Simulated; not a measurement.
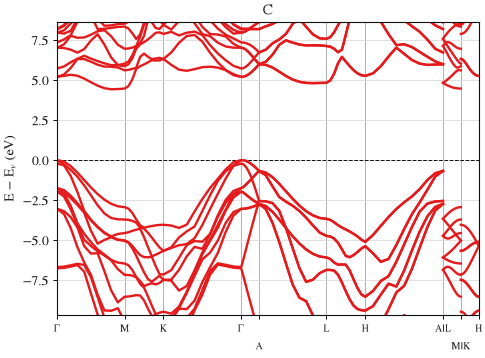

Band structure. Energies are counted from the top of the valence band.

The material is C, space group P6_3/mmc, 8 atoms in the cell; a = 2.522 Å, c = 8.237 Å (hexagonal axes).

Method: revPBE, built-in PAW, no spin polarisation, no spin-orbit coupling, 12×12×4 k mesh, 420 eV cutoff, Fermi-Dirac smearing of 0.05 eV.

Question: Is there a gap? Give its size, its kind and where the band edges lie.

Answer: The material is gapped. The gap along this path is 4.42 eV and indirect, from the valence-band top at Γ to the conduction-band bottom between Γ and M; the smallest direct gap is 5.19 eV, at Γ. At M the lowest conduction band lies only 0.04 eV higher.

Question: What are the direct gaps at M, A and L?

Answer: The direct gaps are 7.41 eV at M, 6.67 eV at A and 8.50 eV at L.

Question: How many bands meet at the valence-band top?

Answer: Two bands meet at the valence-band top at Γ: it is doubly degenerate (spin aside).

Question: How much do the top valence band and the lowest conduction band disperse along the path?

Answer: The top valence band spans 5.1 eV and the lowest conduction band 2.6 eV.

The PAW data sets were made with another functional. LDA, GGA and most meta-GGA functionals understate gaps. The cell is at 7 GPa in this functional. This is a hexagonal form of diamond, not graphite.

The revPBE band structure behind this (8 atoms in its input) took 4.1 s (wall time) on 2 threads of Arm Neoverse V1, with a peak memory of 0.34 GiB. Command: `dft run input.yaml --threads 2 --pin off --max-ram 5120MiB --backend cpu --events-out ev --progress --plain --runs-dir out`. The host was shared, and the program was a development build.
